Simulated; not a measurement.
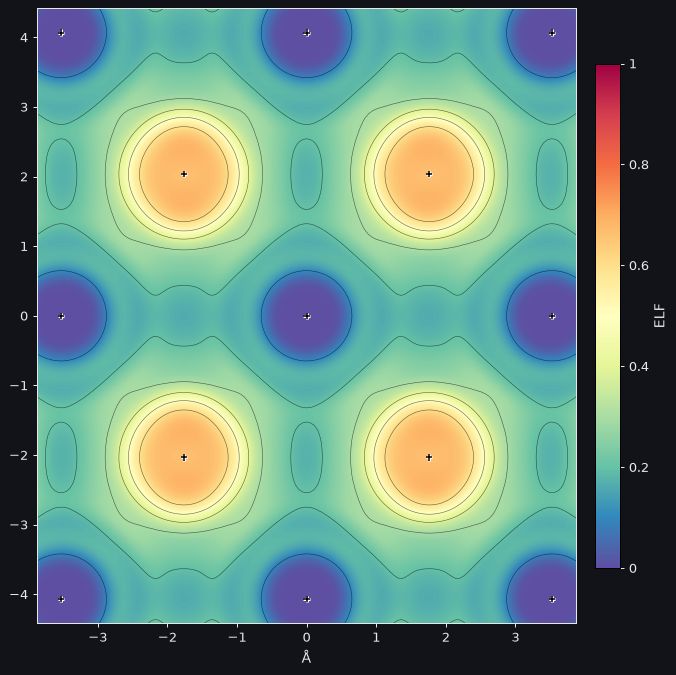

The ELF on a plane through atoms (crosses mark nuclei in the plane).

Theory: DFT PBE, scalar-relativistic, plane waves, PAW.

Candidates:
A. Au, a = 2.94 Å, b = 2.94 Å, c = 12.47 Å, α = 90.00°, β = 90.00°, γ = 90.00°. Space group Fm-3m.
B. ZnPt, a = 2.88 Å, b = 2.88 Å, c = 3.53 Å, α = 90.00°, β = 90.00°, γ = 90.00°. Space group P4/mmm.
C. LiZn₈S₈ (cell charge +1, with a compensating background) (cell with a defect), a = 7.70 Å, b = 7.70 Å, c = 7.70 Å, α = 60.00°, β = 60.00°, γ = 60.00°. 

> Which system is this?

Candidate B: ZnPt on the (110) plane of the conventional cell, which holds Zn and Pt. Zn–Pt (2.69 Å): the ELF is about 0.30 at the midpoint: no shared electron pair shows on this line.

Time and hardware: 3 timed runs behind this (inputs of 2 to 17 atoms) took 19 to 43 s of wall time each, on 1 to 4 threads of Arm Neoverse V1 or Arm Neoverse V2. The hosts were shared, and the program was a development build.
